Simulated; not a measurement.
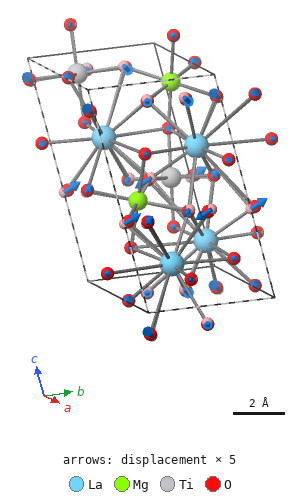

A relaxation of solid La$_{2}$MgTiO$_{6}$ (set up in P2_1/c). The starting structure is drawn faded, the final one solid; blue arrows show the displacements, 5 times their true length.

A ball-and-stick model of the cell of the calculation, reduced to other axes (origin shifted), seen slightly off an axis. Lengths and directions refer to the drawn axes.

Theory: DFT, PBE, plane-wave PAW, default files, scalar-relativistic.

Input
```yaml
crystal:
  lattice:
    - [5.5467, 0.0, 0.0]
    - [0.0, 5.5616, 0.0]
    - [-5.5410879536, 0.0, 7.8425979921]
  atoms:
    - { symbol: La, position: [0.7438, 0.0296, 0.7496] }
    - { symbol: La, position: [0.2562, 0.5296, 0.7504] }
    - { symbol: La, position: [0.2562, 0.9704, 0.2504] }
    - { symbol: La, position: [0.7438, 0.4704, 0.2496] }
    - { symbol: Mg, position: [0.0, 0.0, 0.5] }
    - { symbol: Mg, position: [0.0, 0.5, 0.0] }
    - { symbol: Ti, position: [0.5, 0.5, 0.5] }
    - { symbol: Ti, position: [0.5, 0.0, 0.0] }
    - { symbol: O, position: [0.2623, 0.2987, 0.5328] }
    - { symbol: O, position: [0.7377, 0.7987, 0.9672] }
    - { symbol: O, position: [0.7377, 0.7013, 0.4672] }
    - { symbol: O, position: [0.2623, 0.2013, 0.0328] }
    - { symbol: O, position: [0.3345, 0.7621, 0.5552] }
    - { symbol: O, position: [0.6655, 0.2621, 0.9448] }
    - { symbol: O, position: [0.6655, 0.2379, 0.4448] }
    - { symbol: O, position: [0.3345, 0.7379, 0.0552] }
    - { symbol: O, position: [0.8181, 0.4864, 0.7444] }
    - { symbol: O, position: [0.1819, 0.9864, 0.7556] }
    - { symbol: O, position: [0.1819, 0.5136, 0.2556] }
    - { symbol: O, position: [0.8181, 0.0136, 0.2444] }
kpoints:
  mp_grid: { grid: [5, 4, 3] }
scf:
  occupations: { method: fermi_dirac, width: 0.02 }
hamiltonian:
  xc: pbe
  pseudopotentials: { kind: paw }
output:
  forces: true
  stress: true
  populations: true
  efg:
    quadrupole_moments_barn: { La: 0.206, Mg: 0.1994, Ti: 0.247, O: -0.02558 }
    contact_densities: true
relax:
  f_tol: 0.02
  max_steps: 60
```

Command:
```bash
dft run input.yaml --threads 1 --pin off --max-ram 3072MiB --backend cpu --events-out ev --progress --plain --runs-dir out
```

Describe the change and its energy.

Answer. The largest moves, 0.16 Å, are those of O13, O14, O15 and O16. O16 goes roughly along [2 2 1]. Largest moves by element: O 0.16 Å, La 0.03 Å. Mg and Ti stay in place. The cell doesn't change. Among the contacts that change: La1–O15 2.938 → 2.786 Å, La1–O14 2.513 → 2.653 Å, La1–O11 3.253 → 3.327 Å, Ti7–O11 1.889 → 1.957 Å. Among the angles between lasting bonds that change: La1–O13–La3 93.4° → 98.5°, La2–O13–Ti7 97.4° → 92.3°, La1–O13–La4 171.1° → 175.9°. The space group stays P2_1/c (No. 14). After 5 geometry steps the energy has fallen by 28.1 meV per atom. The largest force component goes from 1.3 to 0.0081 eV/Å. The run took 2.5 min on 1 thread of Intel(R) Xeon(R) Platinum 8488C (Sapphire Rapids), on a shared host, peak memory 0.94 GiB.
